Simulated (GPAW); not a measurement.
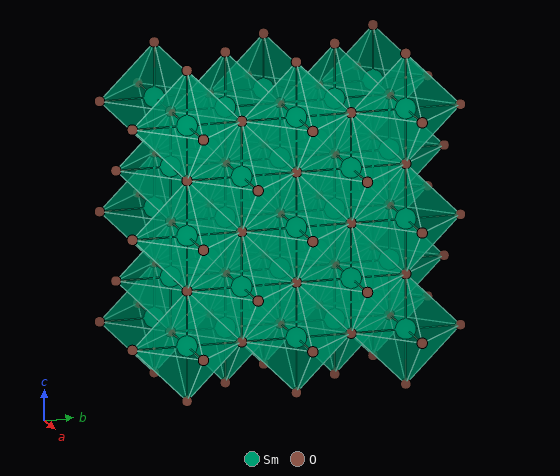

Polyhedra are drawn about Sm (bonds: O–Sm below 2.8 Å); other atoms are plain spheres.

SmO (space group Fm-3m, No. 225): an entry of the Crystallography Open Database, as set up for an electronic-structure calculation.

Sharing among the drawn polyhedra:

```json
{"site": "Sm", "polyhedron": "SmO6 octahedron", "corner-sharing neighbours": "6", "edge-sharing": "12", "face-sharing": "0", "bond (Å)": "2.52"}
```

They form a three-dimensional framework of corner- and edge-sharing octahedra.

Cost: the PBE single point behind this (2 atoms in its input) took 72 s on one thread of Arm Neoverse V2. The host was shared with other jobs.
